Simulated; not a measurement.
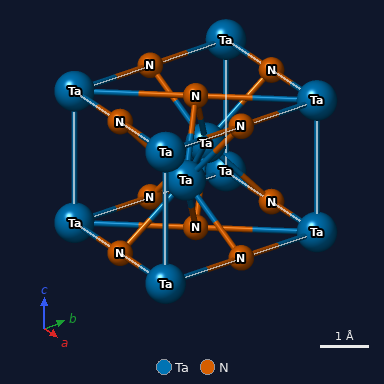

The image is a ball-and-stick drawing of a crystal, viewed slightly off an axis. The conventional unit cell is outlined; an atom on or near a face, edge or corner is repeated at each equivalent position. Cell: a = 5.20 Å, b = 5.20 Å, c = 2.90 Å, α = 90.00°, β = 90.00°, γ = 120.00°.

Its origin is a structure as deposited in the Crystallography Open Database. Earlier steps of the study may have refined or changed the cell and positions. An electronic-structure calculation with the program was run on it.

Give a description of the structure.

Answer. Formula: TaN. Symmetry: P6/mmm (No. 191), primitive hexagonal lattice. Counting shared atoms by their share gives 3 Ta, 3 N, or 6 atoms. Within bonding distance, the neighbour counts come to Ta 8 to 11 (mean 10.0) and N 6. Some metal-metal contacts may not be counted.

Setup: DFT PBEsol, scalar-relativistic, plane waves, PAW; an energy cutoff of 420 eV, Brillouin-zone sampling on a 12×12×12 mesh, Gaussian smearing of 0.1 eV, no spin polarisation.

What is the electronic character?

Answer. No gap: in this calculation bands cross the Fermi level.

What charge does Bader's analysis assign to each element?

Answer. Ta +0.79 to +2.11 e; N -1.67 e.

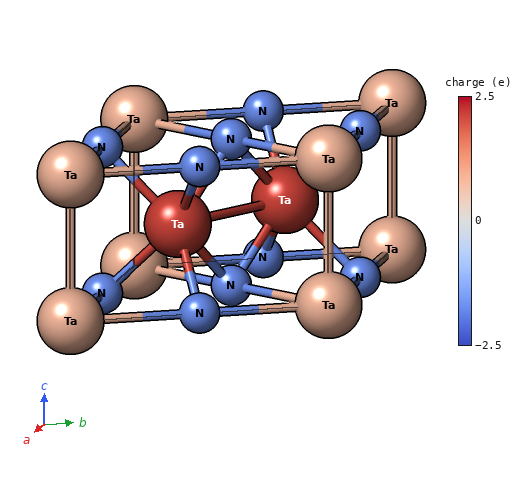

The atoms coloured by those charges. The run's cell of 6 atoms is drawn.

Has the structure come to rest?

Answer. Yes. All forces vanish to within 0.01 eV/Å. The pressure is 0.0 GPa, close to zero.

Time and hardware: the PBEsol single point behind this (6 atoms in its input) took 78 s (wall time) on one thread of AMD EPYC 9R45 (Zen 5), with a peak memory of 0.87 GiB. Launch command: `dft run input.yaml --threads 1 --pin off --max-ram 2560MiB --backend cpu --events-out ev --progress --plain --runs-dir out`. The host was shared with other jobs. The program was a development build.
